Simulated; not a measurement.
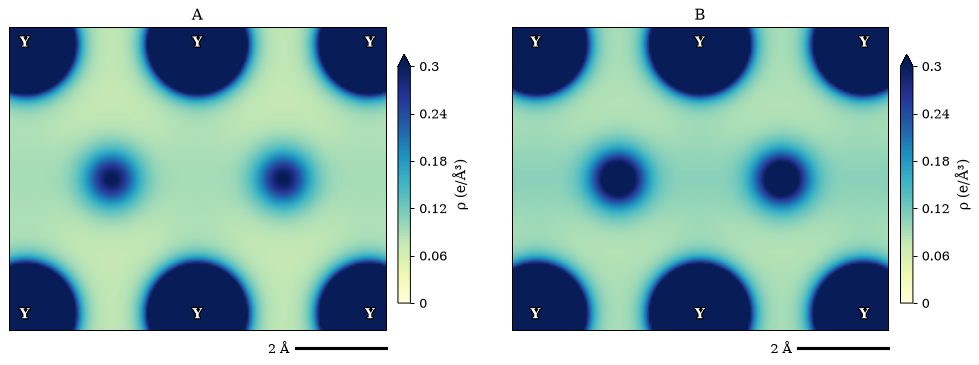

Y. The valence charge density (pseudo) of two cells that differ in size and shape, on the (010) plane of each (indices in the axes of the calculation cell), at one length scale and on one colour scale; one has 34.8 and the other 38.4 Å³ an atom.

Space group P6₃/mmc.

The calculation used DFT PBEsol, scalar-relativistic, plane waves, PAW.

In a PAW calculation such maps are meaningful between the atoms, not at the nuclei.

Which is the denser cell? Describe the effect of the change.

Answer. Panel B is the smaller cell, by 9 % in volume. From the larger cell to the smaller, one Y–Y contact goes from 3.83 to 3.65 Å, and the density at its midpoint from 0.08 to 0.09 e/Å³; the pressure goes from −6 to −3.8 GPa.

Cost: of two timed runs behind this (PBEsol single point; inputs of 2 atoms), the shorter took 9.4 s of wall time and the longer 10 s, on one thread of Arm Neoverse V2. The hosts were shared with other jobs. The program was a development build.
